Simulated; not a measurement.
Start from this file.

```
Zr S
1.0
     3.65302    0.00000    0.00000
     0.00000    5.16615    0.00000
     0.00000    0.00000   24.13255
Zr S
6 6
Direct
  0.50000 0.50000 0.32418
  0.00000 0.00000 0.37461
  0.50000 0.50000 0.47062
  0.00000 0.00000 0.52938
  0.50000 0.50000 0.62539
  0.00000 0.00000 0.67582
  0.50000 0.00000 0.29892
  0.00000 0.50000 0.39189
  0.50000 0.00000 0.45473
  0.00000 0.50000 0.54527
  0.50000 0.00000 0.60811
  0.00000 0.50000 0.70108
```

**What would you see if this were drawn?**

Its composition is ZrS. Content of the cell: 6 Zr, 6 S (Z = 6). Zr takes three kinds of site: two a cell with four S at 2.45 to 2.65 Å; two a cell with six S in a distorted octahedral arrangement at 2.58 to 2.66 Å; two a cell with six S in a distorted octahedral arrangement at 2.57 to 2.64 Å. S takes three kinds of site: two a cell with four Zr at 2.58 to 2.65 Å; two a cell with six Zr in a distorted octahedral arrangement at 2.45 to 2.64 Å; two a cell with six Zr in a distorted octahedral arrangement at 2.57 to 2.66 Å. Some metal-metal contacts may not be counted. The contacts within bonding distance build ZrS layers parallel to (001).

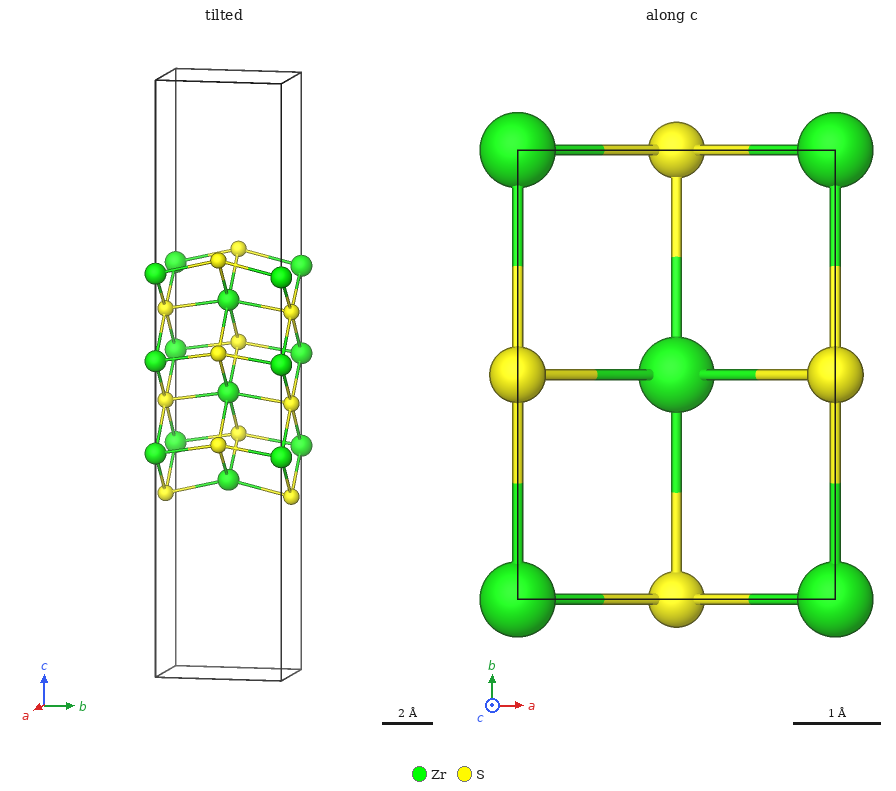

A ball-and-stick picture of a crystal structure, seen slightly off an axis and along the c axis. The simulation cell is outlined; an atom on or near a face, edge or corner is repeated at each equivalent position. Colours: zirconium green, sulfur yellow.

The structure was taken from a structure based on an entry of the Crystallography Open Database, from which, or from its relaxed cell, a slab was cut. The atoms were relaxed in a fixed cell with DFT PBEsol, scalar-relativistic, plane waves, PAW.

Cost: the PBEsol relaxation behind this (12 atoms in its input) took 9.9 min of wall time on one thread of AMD EPYC 7R43 (Zen 3), with a peak memory of 1 GiB. Launch command: `dft run input.yaml --threads 1 --pin off --max-ram 2560MiB --backend cpu --events-out ev --progress --plain --runs-dir out`. The host was shared, and the program was a development build.
